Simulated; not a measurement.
## Electronic structure of GaCuSe₂ in real space

The calculation's input:

```
crystal:
  lattice:
    - [3.774416, 0.0, 0.0]
    - [0.0, 3.774416, 0.0]
    - [0.0, 0.0, 5.265891]
  atoms:
    - { symbol: Ga, position: [0.5, 0.5, 0.5] }
    - { symbol: Cu, position: [0.0, 0.0, 0.0] }
    - { symbol: Se, position: [0.0, 0.0, 0.5] }
    - { symbol: Se, position: [0.5, 0.5, 0.0] }
basis:
  ecutwfc: 420
kpoints:
  mp_grid: { grid: [12, 12, 10] }
hamiltonian:
  xc: pbe
scf:
  occupations: { method: gaussian, width: 0.1 }
output:
  forces: true
  stress: true
  eigenvalues: true
  write_density: true
  write_potential: true
  elf: true
  volumetric_format: npy
relax:
  adjacent_minimum: "off"
  f_tol: 0.01
  max_steps: 80
  cell: { stress_tol: 0.05 }
```

Launched as:

```sh
dft run input.yaml --threads 1 --pin off --max-ram 2560MiB --backend cpu --events-out ev --progress --plain --runs-dir out
```

Below, planes, directions and counts refer to the conventional cell (a = 3.78 Å, b = 3.78 Å, c = 5.27 Å, α = 90.00°, β = 90.00°, γ = 90.00°).

The fields are those of the run's last geometry, not of the input's.

Space group P4/mmm; a cell that goes back to a database of computed crystals (as listed there, or changed since), not necessarily the ambient phase; started from the database_123 prototype, which need not be the ambient phase; computed without spin polarisation.

All numbers below come from an electronic-structure code, DFT PBE, scalar-relativistic, plane waves, PAW.

The density is the valence pseudo-density of a PAW calculation; it isn't the true density close to the nuclei.

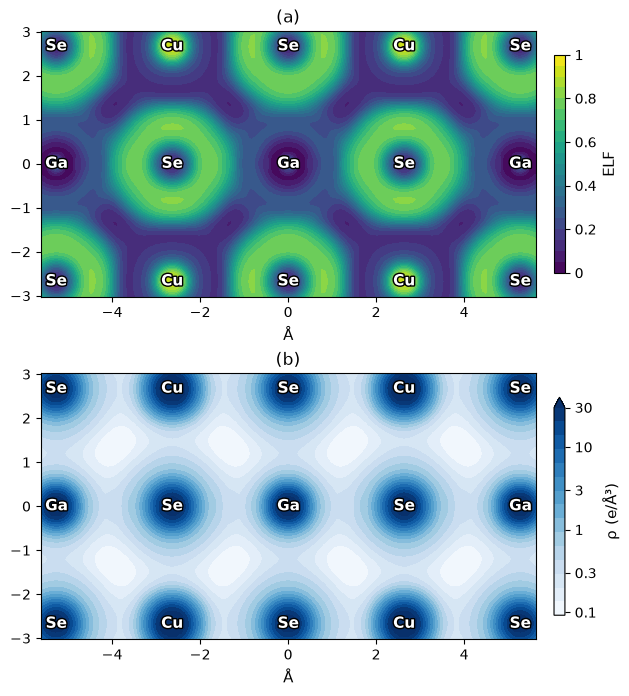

Figure 1. (a) ELF; (b) valence pseudo-density on the (110) plane of the conventional cell.

**Interpret the plot.**

Atoms in the plane: Ga, Cu and Se. Ga–Se (2.64 Å): ρ is about 0.37 e/Å³ halfway, with its minimum of 0.31 e/Å³ about 1.1 Å from Ga; the ELF is about 0.60 at the midpoint. Cu–Se (2.64 Å): the density is about 0.33 e/Å³ at the midpoint, with its minimum of 0.28 e/Å³ about 1.2 Å from Cu; the ELF is about 0.45 at the midpoint. Between the atoms the lowest density in this plane is 0.09 e/Å³. The features right at Cu lie inside the PAW spheres, where the map follows smoothed inner orbitals and isn't to be read closely.

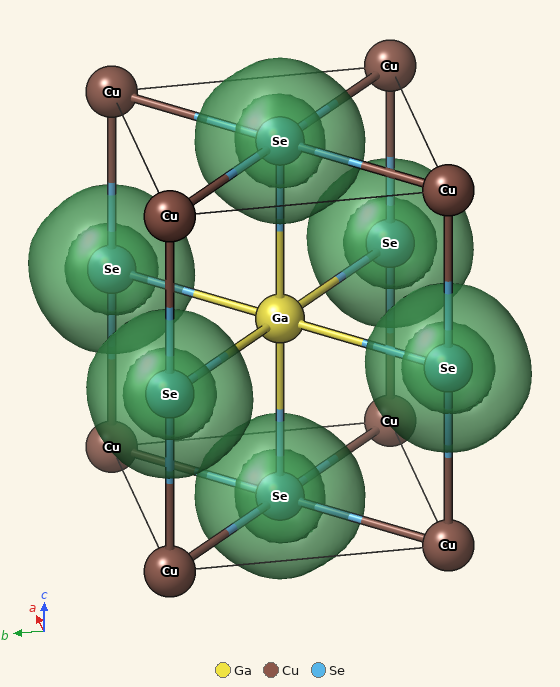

Figure 2. Isosurface of the electron localisation function at 0.7 (green), seen at an oblique angle. Core shells and regions of very low density are left out. Sticks mark near contacts.

**Where are the electrons localised?**

At this value the surface marks out two regions wrapped around Se (the valence shell of each), counted in one cell of 4 atoms. Regions shared between cells count once.

**Metal or insulator at this level of theory?**

It has no gap at the Fermi level in this calculation; for some compounds with open d or f shells that is a failure of the functional, or of the magnetic order tried, and not a property.

The PBE cell relaxation behind this (4 atoms in its input) took 91 s (wall time) on one thread of Arm Neoverse V1, with a peak memory of 0.63 GiB. The host was shared, so the time is rough. The program was a development build.
